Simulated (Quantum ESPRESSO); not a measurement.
# MnS (Fm-3m) in Quantum ESPRESSO: convergence with wavefunction cutoff

Aim: find how far wavefunction cutoff must go before the results for MnS settle, at LDA. This setting moves, with any that are tied to it; all else stays.

Everything below comes from runs of Quantum ESPRESSO 7.5. Logs are shortened: lines on timing, memory, paths and dates and some standing lists are left out, and cuts for length are marked.

## Step 1: The structure

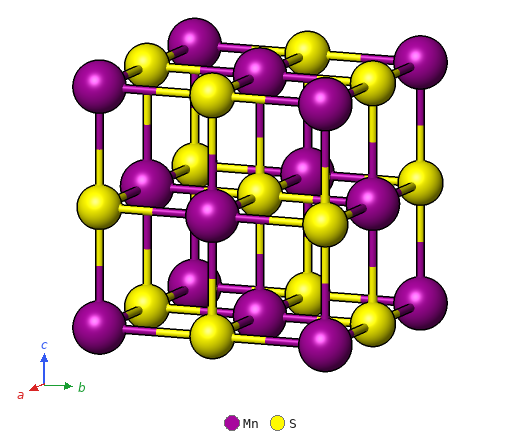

The structure, seen slightly off an axis (manganese purple, sulfur yellow).

## Step 2: With wavefunction cutoff 38 Ry

Input file pw.in:

```
&CONTROL
  calculation = 'scf'
  prefix = 'pwscf'
  outdir = './tmp'
  pseudo_dir = './pseudo'
  tprnfor = .true.
  tstress = .true.
  disk_io = 'nowf'
/
&SYSTEM
  ibrav = 0
  nat = 2
  ntyp = 2
  ecutwfc = 38
  nbnd = 20
  occupations = 'smearing'
  smearing = 'mv'
  degauss = 0.00734986
  nspin = 2
  starting_magnetization(1) = 0.2667
  starting_magnetization(2) = 0
/
&ELECTRONS
  conv_thr = 4d-10
  electron_maxstep = 120
  mixing_beta = 0.3
/
ATOMIC_SPECIES
Mn    54.9380 Mn.upf
S     32.0600 S.upf
CELL_PARAMETERS angstrom
   0.0000000000    2.6045000000    2.6045000000
   2.6045000000    0.0000000000    2.6045000000
   2.6045000000    2.6045000000    0.0000000000
ATOMIC_POSITIONS crystal
Mn     0.0000000000    0.0000000000    0.0000000000
S      0.5000000000    0.5000000000    0.5000000000
K_POINTS automatic
9 9 9 0 0 0
```

Potentials or basis: PseudoDojo 0.4.1 SR LDA standard.

Launch:

```bash
$ OMP_NUM_THREADS=1 pw.x -in pw.in > pw.out
```

pw.out:

```text
This program is part of the open-source Quantum ESPRESSO suite
     for quantum simulation of materials; please cite
         "P. Giannozzi et al., J. Phys.:Condens. Matter 21 395502 (2009);
         "P. Giannozzi et al., J. Phys.:Condens. Matter 29 465901 (2017);
         "P. Giannozzi et al., J. Chem. Phys. 152 154105 (2020);
     in publications or presentations arising from this work. More details at

     Message from routine setup:
     using ibrav=0 with symmetry is DISCOURAGED, use correct ibrav instead

     G-vector sticks info
     --------------------
     sticks:   dense  smooth     PW     G-vecs:    dense   smooth      PW
     Sum         511     511    163                 7631     7631    1363

     Using Slab Decomposition

     bravais-lattice index     =            0
     lattice parameter (alat)  =       6.9605  a.u.
     unit-cell volume          =     238.4513 (a.u.)^3
     number of atoms/cell      =            2
     number of atomic types    =            2
     number of electrons       =        21.00
     number of Kohn-Sham states=           20
     kinetic-energy cutoff     =      38.0000  Ry
     charge density cutoff     =     152.0000  Ry
     scf convergence threshold =      4.0E-10
     mixing beta               =       0.3000
     number of iterations used =            8  plain     mixing
     Exchange-correlation= SLA  PW   NOGX NOGC
                           (   1   4   0   0   0   0   0)

     celldm(1)=   6.960465  celldm(2)=   0.000000  celldm(3)=   0.000000
     celldm(4)=   0.000000  celldm(5)=   0.000000  celldm(6)=   0.000000

[... 8 lines left out ...]
               b(3) = (  0.707107  0.707107 -0.707107 )

     PseudoPot. # 1 for Mn read from file:
     Mn.upf
     Pseudo is Norm-conserving + core correction, Zval = 15.0
     Generated using ONCVPSP code by D. R. Hamann
     Using radial grid of 1430 points,  6 beta functions with:
                l(1) =   0
[... 79 lines left out ...]

     Initial potential from superposition of free atoms

     starting charge      20.9995, renormalised to      21.0000
     Starting wfcs are   14 randomized atomic wfcs +    6 random wfcs

     Self-consistent Calculation

     iteration #  1     ecut=    38.00 Ry     beta= 0.30
     Davidson diagonalization with overlap
     ethr =  1.00E-02,  avg # of iterations =  6.7

     total energy              =    -237.30600003 Ry
     estimated scf accuracy    <       1.29476572 Ry
[... 114 lines left out ...]
     iteration # 13     ecut=    38.00 Ry     beta= 0.30
     Davidson diagonalization with overlap
     ethr =  2.85E-12,  avg # of iterations =  1.8

     Magnetic moment per site  (integrated on atomic sphere of radius R)
     atom   1 (R=0.292)  charge= 13.1217  magn=  3.8393
     atom   2 (R=0.292)  charge=  4.5802  magn=  0.0989

     End of self-consistent calculation

 ------ SPIN UP ------------

          k = 0.0000 0.0000 0.0000 (   941 PWs)   bands (ev):

   -77.7701 -45.2497 -45.2497 -45.2497  -4.4473   7.2452   7.2452   7.4209
     7.4209   7.4209   8.2616   8.2616   8.2616  11.3441  19.4246  19.4246
    19.4246  20.7871  21.5636  21.5636

          k = 0.0786 0.0786-0.0786 (   932 PWs)   bands (ev):
[... 199 lines left out ...]
   -77.7690 -45.2763 -45.2463 -45.1756  -2.8433   4.4027   5.0118   5.2329
     8.0451   8.0705   8.2572   8.4300   8.8536  13.8607  16.2179  17.2582
    18.0933  22.4668  23.2985  24.7116

 ------ SPIN DOWN ----------

          k = 0.0000 0.0000 0.0000 (   941 PWs)   bands (ev):

   -74.5703 -41.7140 -41.7140 -41.7140  -4.1221   8.5231   8.5231   8.5231
    10.4155  10.4155  10.5135  10.5135  10.5135  12.2503  20.5369  20.5369
    20.5369  21.1554  22.9486  22.9486

          k = 0.0786 0.0786-0.0786 (   932 PWs)   bands (ev):
[... 199 lines left out ...]
   -74.5695 -41.7438 -41.7116 -41.6354  -2.5863   5.0214   5.6033   6.1017
    11.1648  11.2939  11.4241  11.7397  11.9686  15.2953  17.1645  18.1445
    18.8327  23.0973  24.1023  25.2317

     the Fermi energy is    10.5499 ev

!    total energy              =    -237.55425100 Ry
     estimated scf accuracy    <          6.5E-11 Ry
     smearing contrib. (-TS)   =       0.00004328 Ry
     internal energy E=F+TS    =    -237.55429427 Ry

     The total energy is F=E-TS. E is the sum of the following terms:
     one-electron contribution =    -120.94377127 Ry
     hartree contribution      =      66.48582338 Ry
     xc contribution           =     -41.60306424 Ry
     ewald contribution        =    -141.49328214 Ry

     total magnetization       =     4.36 Bohr mag/cell
     absolute magnetization    =     4.36 Bohr mag/cell

     convergence has been achieved in  13 iterations

     Forces acting on atoms (cartesian axes, Ry/au):

     atom    1 type  1   force =    -0.00000000    0.00000000   -0.00000000
     atom    2 type  2   force =     0.00000000   -0.00000000    0.00000000

     Total force =     0.000000     Total SCF correction =     0.000000

     Computing stress (Cartesian axis) and pressure

          total   stress  (Ry/bohr**3)                   (kbar)     P=    -3631.71
  -0.02468785  -0.00000000  -0.00000000        -3631.71       -0.00       -0.00
  -0.00000000  -0.02468785   0.00000000           -0.00    -3631.71        0.00
   0.00000000   0.00000000  -0.02468785            0.00        0.00    -3631.71

=------------------------------------------------------------------------------=
   JOB DONE.
=------------------------------------------------------------------------------=
```

It took 27 s on 1 thread of Arm Neoverse V1, shared host; peak memory 0.05 GiB.

Results:

| Property | Result |
| --- | --- |
| Free energy | -3232.0902 eV |
| Pressure | -363.2 GPa |
| Band gap on the k mesh | none (metal or under the smearing width) |
| Net moment | 4.36 μB per cell |
| Absolute moment | 4.36 μB per cell |
| Site moments | Mn +3.84; S +0.10 μB |
| Valence electrons inside the program's atomic spheres | Mn 13.12; S 4.58 |

## Step 3: With wavefunction cutoff 48 Ry

Edit pw.in of step 2 so:

```diff
@@ -13,3 +13,3 @@
   ntyp = 2
-  ecutwfc = 38
+  ecutwfc = 48
   nbnd = 20
```

Potentials or basis: PseudoDojo 0.4.1 SR LDA standard.

Launch:

```bash
$ OMP_NUM_THREADS=1 pw.x -in pw.in > pw.out
```

Run time: 24 s. Hardware: 1 thread of Arm Neoverse V1, shared host; peak memory 0.07 GiB.

What came out:

* Free energy: -3251.8483 eV
* Pressure: -187.3 GPa
* Band gap on the k mesh: none (metal or under the smearing width)
* Net moment: 4.51 μB per cell
* Absolute moment: 4.51 μB per cell
* Site moments: Mn +4.01; S +0.13 μB
* Valence electrons inside the program's atomic spheres: Mn 13.20; S 4.60

## Step 4: With wavefunction cutoff 58 Ry

Edit pw.in of step 3 so:

```diff
@@ -13,3 +13,3 @@
   ntyp = 2
-  ecutwfc = 48
+  ecutwfc = 58
   nbnd = 20
```

Launch:

```bash
$ OMP_NUM_THREADS=1 pw.x -in pw.in > pw.out
```

Run time: 45 s. Hardware: 1 thread of Arm Neoverse V1, shared host; peak memory 0.08 GiB.

Results:

```
Free energy                                           : -3259.2291 eV
Pressure                                              : -82.4 GPa
Band gap on the k mesh                                : none (metal or under the smearing width)
Net moment                                            : 4.58 μB per cell
Absolute moment                                       : 4.58 μB per cell
Site moments                                          : Mn +4.08; S +0.14 μB
Valence electrons inside the program's atomic spheres : Mn 13.21; S 4.61
```

## Step 5: With wavefunction cutoff 67 Ry

Edit pw.in of step 4 so:

```diff
@@ -13,3 +13,3 @@
   ntyp = 2
-  ecutwfc = 58
+  ecutwfc = 67
   nbnd = 20
```

Launch:

```bash
$ OMP_NUM_THREADS=1 pw.x -in pw.in > pw.out
```

Wall time 59 s (1 thread of Arm Neoverse V1, shared host); peak memory 0.1 GiB.

What came out:

```
Free energy                                           : -3261.3578 eV
Pressure                                              : -35.0 GPa
Band gap on the k mesh                                : none (metal or under the smearing width)
Net moment                                            : 4.61 μB per cell
Absolute moment                                       : 4.61 μB per cell
Site moments                                          : Mn +4.11; S +0.15 μB
Valence electrons inside the program's atomic spheres : Mn 13.22; S 4.62
```

## Step 6: With wavefunction cutoff 77 Ry

Edit pw.in of step 5 so:

```diff
@@ -13,3 +13,3 @@
   ntyp = 2
-  ecutwfc = 67
+  ecutwfc = 77
   nbnd = 20
```

Potentials or basis: PseudoDojo 0.4.1 SR LDA standard.

Launch:

```bash
$ OMP_NUM_THREADS=1 pw.x -in pw.in > pw.out
```

It took 64 s on 1 thread of Arm Neoverse V1, shared host; peak memory 0.11 GiB.

It converged, with:

* Free energy: -3261.9324 eV
* Pressure: -15.8 GPa
* Band gap on the k mesh: none (metal or under the smearing width)
* Net moment: 4.61 μB per cell
* Absolute moment: 4.61 μB per cell
* Site moments: Mn +4.11; S +0.15 μB
* Valence electrons inside the program's atomic spheres: Mn 13.22; S 4.62

## Step 7: With wavefunction cutoff 86 Ry

Edit pw.in of step 6 so:

```diff
@@ -13,3 +13,3 @@
   ntyp = 2
-  ecutwfc = 77
+  ecutwfc = 86
   nbnd = 20
```

Launch:

```bash
$ OMP_NUM_THREADS=1 pw.x -in pw.in > pw.out
```

Run time: 99 s. Hardware: 1 thread of Arm Neoverse V1, shared host; peak memory 0.13 GiB.

It converged, with:

```
Free energy                                           : -3262.0128 eV
Pressure                                              : -11.7 GPa
Band gap on the k mesh                                : none (metal or under the smearing width)
Net moment                                            : 4.61 μB per cell
Absolute moment                                       : 4.61 μB per cell
Site moments                                          : Mn +4.11; S +0.15 μB
Valence electrons inside the program's atomic spheres : Mn 13.22; S 4.62
```

## Step 8: With wavefunction cutoff 96 Ry

Edit pw.in of step 7 so:

```diff
@@ -13,3 +13,3 @@
   ntyp = 2
-  ecutwfc = 86
+  ecutwfc = 96
   nbnd = 20
```

Launch:

```bash
$ OMP_NUM_THREADS=1 pw.x -in pw.in > pw.out
```

It took 1.7 min on 1 thread of Arm Neoverse V1, shared host; peak memory 0.15 GiB.

It converged, with:

- Free energy: -3262.0206 eV
- Pressure: -11.1 GPa
- Band gap on the k mesh: none (metal or under the smearing width)
- Net moment: 4.61 μB per cell
- Absolute moment: 4.61 μB per cell
- Site moments: Mn +4.11; S +0.15 μB
- Valence electrons inside the program's atomic spheres: Mn 13.22; S 4.62

## Step 9: With wavefunction cutoff 115 Ry

Edit pw.in of step 8 so:

```diff
@@ -13,3 +13,3 @@
   ntyp = 2
-  ecutwfc = 96
+  ecutwfc = 115
   nbnd = 20
```

Potentials or basis: PseudoDojo 0.4.1 SR LDA standard.

Launch:

```bash
$ OMP_NUM_THREADS=1 pw.x -in pw.in > pw.out
```

Wall time 2 min (1 thread of Arm Neoverse V1, shared host); peak memory 0.19 GiB.

Results (log left out):

```
Free energy                                           : -3262.0210 eV
Pressure                                              : -11.0 GPa
Band gap on the k mesh                                : none (metal or under the smearing width)
Net moment                                            : 4.61 μB per cell
Absolute moment                                       : 4.61 μB per cell
Site moments                                          : Mn +4.11; S +0.15 μB
Valence electrons inside the program's atomic spheres : Mn 13.22; S 4.62
```

## Step 10: With wavefunction cutoff 144 Ry

Edit pw.in of step 9 so:

```diff
@@ -13,3 +13,3 @@
   ntyp = 2
-  ecutwfc = 115
+  ecutwfc = 144
   nbnd = 20
```

Launch:

```bash
$ OMP_NUM_THREADS=1 pw.x -in pw.in > pw.out
```

Run time: 3.6 min. Hardware: 1 thread of Arm Neoverse V1, shared host; peak memory 0.26 GiB.

It converged, with:

- Free energy: -3262.0212 eV
- Pressure: -11.0 GPa
- Band gap on the k mesh: none (metal or under the smearing width)
- Net moment: 4.61 μB per cell
- Absolute moment: 4.61 μB per cell
- Site moments: Mn +4.11; S +0.15 μB
- Valence electrons inside the program's atomic spheres: Mn 13.22; S 4.62

## Step 11: Result

| wavefunction cutoff | energy less the tightest run, at zero smearing (meV/atom) | pressure (GPa) | absolute moment (μB) | SCF cycles | CPU time (s) | peak memory (GiB) |
| --- | --- | --- | --- | --- | --- | --- |
| 38 Ry | 14965.48 | -363.17 | 4.36 | 13 | 27 | 0.05 |
| 48 Ry | 5086.44 | -187.31 | 4.51 | 11 | 24 | 0.07 |
| 58 Ry | 1396.03 | -82.36 | 4.58 | 10 | 45 | 0.08 |
| 67 Ry | 331.71 | -34.98 | 4.61 | 11 | 59 | 0.1 |
| 77 Ry | 44.37 | -15.81 | 4.61 | 11 | 64 | 0.11 |
| 86 Ry | 4.19 | -11.70 | 4.61 | 11 | 99 | 0.13 |
| 96 Ry | 0.30 | -11.06 | 4.61 | 11 | 100 | 0.15 |
| 115 Ry | 0.12 | -11.05 | 4.61 | 11 | 120 | 0.19 |
| 144 Ry | 0.00 | -11.05 | 4.61 | 11 | 220 | 0.26 |

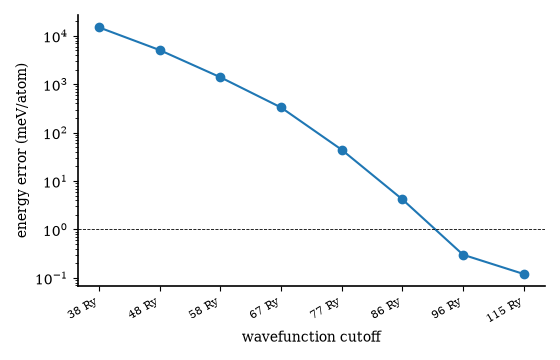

Size of the energy error against the tightest run, which is left out; errors under 0.01 meV/atom are drawn at 0.01, and the dashed line marks 1 meV/atom.

Against the tightest run, the energy stays within 1 meV/atom from 96 Ry on; the pressure stays within 0.1 GPa from 96 Ry on; the absolute moment stays within 0.02 μB from 67 Ry on. The tightest run that finished is the yardstick and may itself not be fully converged.

Caveats: a cell with one magnetic atom can't hold antiferromagnetic order, which such compounds often take.
